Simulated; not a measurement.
This input was run:

```
crystal:
  lattice:
    - [3.5922573142, 0.0, 0.0]
    - [0.0, 8.6064923829, 0.0]
    - [0.0, 0.0, 27.5115988785]
  atoms:
    - { symbol: S, position: [0.0, 0.2905928979, 0.272612291] }
    - { symbol: S, position: [0.5, 0.9707277685, 0.3227592078] }
    - { symbol: Hf, position: [0.5, 0.2613206664, 0.3367495639] }
    - { symbol: S, position: [0.5, 0.5519135643, 0.35073992] }
    - { symbol: S, position: [0.0, 0.2320484349, 0.4008868368] }
    - { symbol: Hf, position: [0.0, 0.5226413328, 0.4148771929] }
    - { symbol: S, position: [0.0, 0.8132342308, 0.4288675491] }
    - { symbol: S, position: [0.5, 0.4933691013, 0.4790144658] }
    - { symbol: Hf, position: [0.5, 0.7839619992, 0.4930048219] }
    - { symbol: S, position: [0.5, 0.0745548972, 0.5069951781] }
    - { symbol: S, position: [0.0, 0.7546897677, 0.5571420948] }
    - { symbol: Hf, position: [0.0, 0.0452826657, 0.5711324509] }
    - { symbol: S, position: [0.0, 0.3358755636, 0.5851228071] }
    - { symbol: S, position: [0.5, 0.0160104341, 0.6352697238] }
    - { symbol: Hf, position: [0.5, 0.3066033321, 0.64926008] }
    - { symbol: S, position: [0.5, 0.59719623, 0.6632504361] }
    - { symbol: S, position: [0.0, 0.2773311006, 0.7133973528] }
    - { symbol: Hf, position: [0.0, 0.5679239985, 0.727387709] }
basis:
  ecutwfc: 420
kpoints:
  mp_grid: { grid: [7, 3, 1] }
hamiltonian:
  xc: pbesol
scf:
  occupations: { method: gaussian, width: 0.05 }
output:
  forces: true
  eigenvalues: true
  write_density: true
  write_potential: true
  elf: true
  volumetric_format: npy
relax:
  adjacent_minimum: "off"
  f_tol: 0.02
  max_steps: 60
efield:
  axis: 3
  dipole_correction: true
  ramp_width: 0.04
```

Run as:
```bash
dft run input.yaml --threads 2 --pin off --max-ram 5120MiB --backend cpu --events-out ev --progress --plain --runs-dir out
```

What does the potential across the slab give for the work function?

The work function is 3.94 eV at the right face and 6.32 eV at the left. The vacuum level is 2.38 eV higher at the left than at the right, so the slab carries a dipole along its normal; the ramp in the vacuum, at or near the edge of the plot, is the dipole correction that keeps each side flat. The outermost atoms are 12.0 Å apart, which leaves 15.6 Å of vacuum in a cell 27.5 Å high.

Spin-orbit coupling is left out, which matters for Hf.

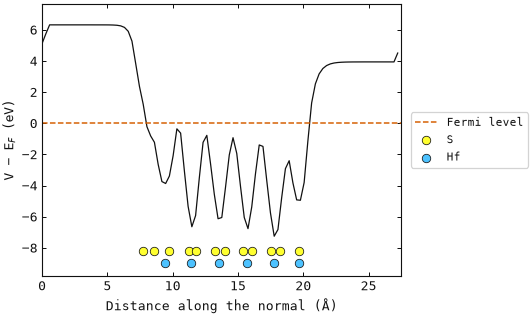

Plane-averaged electrostatic potential energy of an electron across the slab; circles at the bottom mark the heights of the atoms (positions after relaxation).

The PBEsol relaxation behind this (18 atoms in its input) took 12 min of wall time on 2 threads of Intel Xeon at 2.7 GHz, with a peak memory of 1.9 GiB. The host was shared with other jobs. The program was a development build.
